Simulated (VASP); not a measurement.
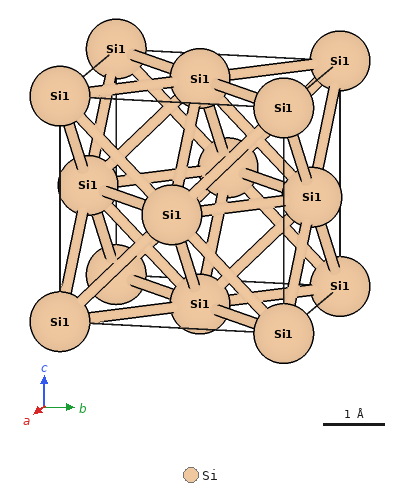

The input geometry (ball-and-stick view of the cell 4 times as large as that of the calculation, set on its symmetry axes, seen slightly off an axis; atoms are numbered from 1 in the order of the input).

Run report: Si, geometry relaxation

Si (1 atom in the cell), computed with Kohn-Sham DFT of a periodic cell, PBE, VASP PAW PBE potentials, recommended, no spin polarisation (VASP 6.6.1).

The structure derives from a Materials Project entry.

## OSZICAR
```
N       E                     dE             d eps       ncg     rms          rms(c)
DAV:   1    -0.676610365311E+00   -0.67661E+00   -0.19844E+03  1830   0.584E+02
DAV:   2    -0.485770417567E+01   -0.41811E+01   -0.39559E+01  2460   0.462E+01
DAV:   3    -0.490360690973E+01   -0.45903E-01   -0.39309E-01  2136   0.485E+00
DAV:   4    -0.490372014309E+01   -0.11323E-03   -0.11324E-03  2442   0.228E-01
DAV:   5    -0.490372038474E+01   -0.24165E-06   -0.24196E-06  2190   0.645E-03    0.278E+00
RMM:   6    -0.489021081502E+01    0.13510E-01   -0.27947E-03  1740   0.359E-01    0.157E+00
RMM:   7    -0.488238384118E+01    0.78270E-02   -0.66811E-03  1740   0.569E-01    0.130E-01
RMM:   8    -0.488239463386E+01   -0.10793E-04   -0.34240E-04  1740   0.195E-01    0.365E-02
RMM:   9    -0.488239723475E+01   -0.26009E-05   -0.35669E-05  1740   0.622E-02    0.152E-02
RMM:  10    -0.488239595524E+01    0.12795E-05   -0.42434E-06  1740   0.225E-02    0.676E-03
RMM:  11    -0.488239478155E+01    0.11737E-05   -0.53535E-07  1728   0.643E-03    0.228E-03
RMM:  12    -0.488239499417E+01   -0.21261E-06   -0.65222E-08  1308   0.285E-03    0.228E-03
RMM:  13    -0.488239496535E+01    0.28816E-07   -0.90886E-09  1169   0.108E-03
   1 F= -.48823950E+01 E0= -.48824782E+01  d E =-.488239E+01
```

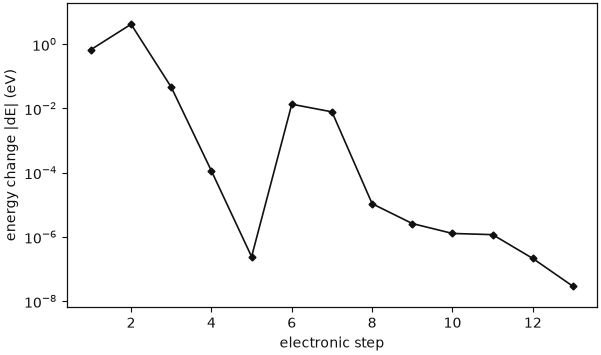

Convergence of the self-consistent field: energy change |dE| against the electronic step. It takes 13 electronic steps. The density is held fixed in the first few steps, and dE rises again when its update begins.

## Parts of OUTCAR
```
SYSTEM = Si
   EDIFF = 1E-7
   EDIFFG = -0.01
   ENCUT = 600
   GGA = PE
   IBRION = 2
   ISIF = 2
   ISMEAR = 1
   LASPH = .TRUE.
   LREAL = .FALSE.
   NELM = 80
   NSW = 40
   PREC = Accurate

 ion  position               nearest neighbor table
   1  0.000  0.000  0.000-

  LATTYP: Found a face centered cubic cell.
 ALAT       =     3.8363810510

  Lattice vectors:

 A1 = (   0.0000000000,   1.9181905255,   1.9181905255)
 A2 = (   1.9181905255,   0.0000000000,   1.9181905255)
 A3 = (   1.9181905255,   1.9181905255,   0.0000000000)

Analysis of symmetry for initial positions (statically):
=====================================================================
 Subroutine PRICEL returns:
 Original cell was already a primitive cell.

 Routine SETGRP: Setting up the symmetry group for a
 face centered cubic supercell.

 Subroutine GETGRP returns: Found 48 space group operations
 (whereof 48 operations were pure point group operations)
 out of a pool of 48 trial point group operations.

The static configuration has the point symmetry O_h .

Analysis of symmetry for dynamics (positions and initial velocities):
=====================================================================
 Subroutine PRICEL returns:
 Original cell was already a primitive cell.

 Routine SETGRP: Setting up the symmetry group for a
 face centered cubic supercell.

 Subroutine GETGRP returns: Found 48 space group operations
 (whereof 48 operations were pure point group operations)
 out of a pool of 48 trial point group operations.

The dynamic configuration has the point symmetry O_h .

 Subroutine INISYM returns: Found 48 space group operations
 (whereof 48 operations are pure point group operations),
 and found     1 'primitive' translations

----------------------------------------------------------------------------------------

                                     Primitive cell

  volume of cell :      14.1158

  direct lattice vectors                    reciprocal lattice vectors
     0.000000000  1.918190526  1.918190526    -0.260662324  0.260662324  0.260662324
     1.918190526  0.000000000  1.918190526     0.260662324 -0.260662324  0.260662324
     1.918190526  1.918190526  0.000000000     0.260662324  0.260662324 -0.260662324

  length of vectors
     2.712731056  2.712731056  2.712731056     0.451480389  0.451480389  0.451480389

  position of ions in fractional coordinates (direct lattice)
     0.000000000  0.000000000  0.000000000

  ion indices of the primitive-cell ions
   primitive index   ion index
                 1           1

----------------------------------------------------------------------------------------

 KPOINTS: k-points

Automatic generation of k-mesh.
 Grid dimensions read from file:
 generate k-points for:   16   16   16

 Generating k-lattice:

  Cartesian coordinates                     Fractional coordinates (reciprocal lattice)
    -0.016291395  0.016291395  0.016291395     0.062500000  0.000000000  0.000000000
     0.016291395 -0.016291395  0.016291395     0.000000000  0.062500000  0.000000000
     0.016291395  0.016291395 -0.016291395     0.000000000  0.000000000  0.062500000

  Length of vectors
     0.028217524  0.028217524  0.028217524

  Shift w.r.t. Gamma in fractional coordinates (k-lattice)
     0.000000000  0.000000000  0.000000000

 Subroutine IBZKPT returns following result:
 ===========================================

 Found    145 irreducible k-points:

 Following reciprocal coordinates:
            Coordinates               Weight
  0.000000  0.000000  0.000000      1.000000
  0.062500  0.000000  0.000000      8.000000
  0.125000  0.000000  0.000000      8.000000
  0.187500  0.000000  0.000000      8.000000
  0.250000  0.000000  0.000000      8.000000
  0.312500  0.000000  0.000000      8.000000
  0.375000  0.000000  0.000000      8.000000
  0.437500  0.000000  0.000000      8.000000
  0.500000  0.000000  0.000000      4.000000
  0.062500  0.062500  0.000000      6.000000
  0.125000  0.062500  0.000000     24.000000
  0.187500  0.062500  0.000000     24.000000
  0.250000  0.062500  0.000000     24.000000
  0.312500  0.062500  0.000000     24.000000
  0.375000  0.062500  0.000000     24.000000
  0.437500  0.062500  0.000000     24.000000
  0.500000  0.062500  0.000000     24.000000
 -0.437500  0.062500  0.000000     24.000000
 -0.375000  0.062500  0.000000     24.000000
 -0.312500  0.062500  0.000000     24.000000
 -0.250000  0.062500  0.000000     24.000000
 -0.187500  0.062500  0.000000     24.000000
 -0.125000  0.062500  0.000000     24.000000
 -0.062500  0.062500  0.000000     12.000000
 [... further k-points ...]
   k-points           NKPTS =    145   k-points in BZ     NKDIM =    145   number of bands    NBANDS=      6
   number of dos      NEDOS =    301   number of ions     NIONS =      1
   total plane-waves  NPLWV =  13824
   dimension x,y,z NGX =    24 NGY =   24 NGZ =   24
   dimension x,y,z NGXF=    48 NGYF=   48 NGZF=   48
   ions per type =               1
   NGX,Y,Z   is equivalent  to a cutoff of  14.71, 14.71, 14.71 a.u.
   NGXF,Y,Z  is equivalent  to a cutoff of  29.42, 29.42, 29.42 a.u.
 SYSTEM =  Si
   PREC   = accura    normal or accurate (medium, high low for compatibility)
   ISTART =      0    job   : 0-new  1-cont  2-samecut
   ICHARG =      2    charge: 1-file 2-atom 10-const
   ISPIN  =      1    spin polarized calculation?
   LNONCOLLINEAR =      F non collinear calculations
   LSORBIT =      F    spin-orbit coupling
   LASPH  =      T    aspherical Exc in radial PAW
   ENCUT  =  600.0 eV  44.10 Ry    6.64 a.u.   5.42  5.42  5.42*2*pi/ulx,y,z
   NELM   =     80;   NELMIN=  2; NELMDL= -5     # of ELM steps
   EDIFF  = 0.1E-06   stopping-criterion for ELM
   LREAL  =      F    real-space projection
   EDIFFG = -.1E-01   stopping-criterion for IOM
   NSW    =     40    number of steps for IOM
   IBRION =      2    ionic relax: 0-MD 1-quasi-New 2-CG
   NFREE  =      1    steps in history (QN), initial steepest desc. (CG)
   ISIF   =      2    stress and relaxation
   ISYM   =      2    0-nonsym 1-usesym 2-fastsym
   POTIM  = 0.5000    time-step for ionic-motion
   TEBEG  =    0.0;   TEEND  =   0.0 temperature during run
   PSTRESS=    0.0 pullay stress
   NELECT =       4.0000    total number of electrons
   NUPDOWN=      -1.0000    fix difference up-down
   EMIN   =  10.00;   EMAX   =-10.00  energy-range for DOS
   EFERMI =   0.00;   METHOD = LEGACY
   ISMEAR =     1;   SIGMA  =   0.10  broadening in eV -4-tet -1-fermi 0-gaus
   EFERMI_NEDOS =   21; number of points for ismear=-14 and -15
   IALGO  =     68    algorithm
   IMIX   =      4    mixing-type and parameters
     AMIX     =   0.40;   BMIX     =  1.00
     AMIX_MAG =   1.60;   BMIX_MAG =  1.00
  volume/ion in A,a.u.               =      14.12        95.26
  Fermi-wavevector in a.u.,A,eV,Ry     =   1.075292  2.032007 15.731776  1.156253
  Thomas-Fermi vector in A             =   2.211144
   LORBIT       =      0    0 simple, 1 ext, 2 COOP (PROOUT), +10 PAW based schemes
   GGA     = PE    functional components
   LHFCALC =     F    Hartree Fock is set to
   AEXX    =    0.0000 exact exchange contribution
   IVDW    =     0    specifies the selected vdW correction
   LEPSILON=     F    determine dielectric tensor
   LRPA    =     F    only Hartree local field effects (RPA)
 conjugate gradient relaxation of ions
 non-spin polarized calculation
 RMM-DIIS sequential band-by-band and
 Methfessel and Paxton  Order N= 1 SIGMA  =   0.10
  energy-cutoff  :      600.00
  volume of cell :       14.12
 maximum number of plane-waves:       495
 NGX is ok and might be reduce to    24
   NGX = 11   NGY = 11   NGZ = 11

 number of electron       4.0000000 magnetization

 Free energy of the ion-electron system (eV)
  ---------------------------------------------------
  ext. energy  EPLUGINS =         0.00000000
  ---------------------------------------------------
  free energy    TOTEN  =        -4.88239497 eV

  energy without entropy =       -4.88264457  energy(sigma->0) =       -4.88247817

 E-fermi :  10.5276     XC(G=0): -11.2958     alpha+bet :-16.9913

 val. band max:       10.5274131662   @ k =   0.5000   0.3750   0.0000
 cond. band min:      10.5309630025   @ k =  -0.2500   0.1250   0.0000
 fundamental gap:      0.0035498363
 Fermi energy:        10.5275650887

 k-point     1 :       0.0000    0.0000    0.0000
  band No.  band energies     occupation
      1      -4.1849      2.00000
      2      21.9436      0.00000
      3      21.9436      0.00000
      4      21.9438      0.00000
      5      22.5256      0.00000
      6      22.5256      0.00000

 k-point     2 :       0.0625    0.0000    0.0000
  band No.  band energies     occupation
      1      -4.0691      2.00000
      2      19.8334      0.00000
      3      21.2469      0.00000
      4      21.2469      0.00000
      5      23.3670      0.00000
      6      23.3671      0.00000

 k-point     3 :       0.1250    0.0000    0.0000
  band No.  band energies     occupation
      1      -3.7223      2.00000
      2      17.1385      0.00000
      3      20.4963      0.00000
      4      20.4963      0.00000
      5      23.9777      0.00000
      6      24.4450      0.00000

 k-point     4 :       0.1875    0.0000    0.0000
  band No.  band energies     occupation
      1      -3.1457      2.00000
      2      14.4302      0.00000
      3      19.9180      0.00000
      4      19.9180      0.00000
      5      23.9335      0.00000
      6      24.8623      0.00000

 k-point     5 :       0.2500    0.0000    0.0000
  band No.  band energies     occupation
      1      -2.3414      2.00000
      2      11.8252     -0.00000
      3      19.5209      0.00000
      4      19.5209      0.00000
      5      23.8374      0.00000
      6      24.1121      0.00000

 [... the levels of 18 k-points are left out ...]

 k-point    24 :      -0.0625    0.0625    0.0000
  band No.  band energies     occupation
      1      -3.8764      2.00000
      2      18.8577      0.00000
      3      19.1389      0.00000
      4      22.0249      0.00000
      5      22.8242      0.00000
      6      24.0570      0.00000

 [... further k-points ...]

------------------------ aborting loop because EDIFF is reached ----------------------------------------

  FORCE on cell =-STRESS in cart. coord.  units (eV):
  Direction    XX          YY          ZZ          XY          YZ          ZX
  --------------------------------------------------------------------------------------
  -------------------------------------------------------------------------------------
  Total        0.1686271      0.1686271      0.1686271     -0.0000000     -0.0000000     -0.0000000
  in kB       19.1395980     19.1395980     19.1395980     -0.0000000     -0.0000000     -0.0000000
  external PRESSURE =      19.1395980 kB  Pullay stress =       0.0000000 kB

 VOLUME and BASIS-vectors are now :
 -----------------------------------------------------------------------------
  energy-cutoff  :      600.00
  volume of cell :       14.12
      direct lattice vectors                 reciprocal lattice vectors
     0.000000000  1.918190526  1.918190526    -0.260662324  0.260662324  0.260662324
     1.918190526  0.000000000  1.918190526     0.260662324 -0.260662324  0.260662324
     1.918190526  1.918190526  0.000000000     0.260662324  0.260662324 -0.260662324

 POSITION                                       TOTAL-FORCE (eV/Angst)
 -----------------------------------------------------------------------------------
      0.00000      0.00000      0.00000         0.000000      0.000000      0.000000
 -----------------------------------------------------------------------------------
    total drift:                                0.000000      0.000000      0.000000

  FREE ENERGIE OF THE ION-ELECTRON SYSTEM (eV)
  ---------------------------------------------------
  free  energy   TOTEN  =        -4.8823949654 eV

  energy  without entropy=       -4.8826445748  energy(sigma->0) =       -4.88247817

 reached required accuracy - stopping structural energy minimisation
```

## CONTCAR
```
Si
   1.00000000000000
     0.0000000000000000    1.9181905255000000    1.9181905255000000
     1.9181905255000000    0.0000000000000000    1.9181905255000000
     1.9181905255000000    1.9181905255000000    0.0000000000000000
  Si
     1
Direct
     0.0000000000000000    0.0000000000000000    0.0000000000000000

  0.00000000E+00  0.00000000E+00  0.00000000E+00
```

The run was set up as follows.

## INCAR
```
SYSTEM = Si
ALGO = Fast ; EDIFF = 1E-7
EDIFFG = -0.01 ; ENCUT = 600
GGA = PE ; IBRION = 2
ISIF = 2 ; ISMEAR = 1
LASPH = .TRUE. ; LCHARG = .FALSE.
LREAL = .FALSE. ; LWAVE = .FALSE.
NELM = 80 ; NSW = 40
PREC = Accurate ; SIGMA = 0.1
```

## KPOINTS
```
k-points
0
G
  16 16 16
  0 0 0
```

## POSCAR
```
Si                                      
1.0
    0.0000000000      1.9181905255      1.9181905255
    1.9181905255      0.0000000000      1.9181905255
    1.9181905255      1.9181905255      0.0000000000
  Si            
     1
Direct
     0.0000000000000000    0.0000000000000000    0.0000000000000000
```

Launched with:
```bash
cat potpaw_PBE.64/Si/POTCAR > POTCAR
mpirun -np 1 vasp_std > vasp.out
```

## Results in brief

```csv
quantity,value
outcome,converged
space group (tolerance 0.01 Å),Fm-3m (225)
electrons treated,4
free energy,−4.8824 eV
Fermi energy,10.528 eV
gap on the k-point mesh,none (metallic)
pressure,1.91 GPa
final volume,14.12 Å³
largest force (length of the vector),under 0.001 eV/Å
hardware,"1 thread of Intel Xeon (Granite Rapids), 120 GiB of memory available, shared host"
wall time,6.3 s
peak memory,0.14 GiB
```
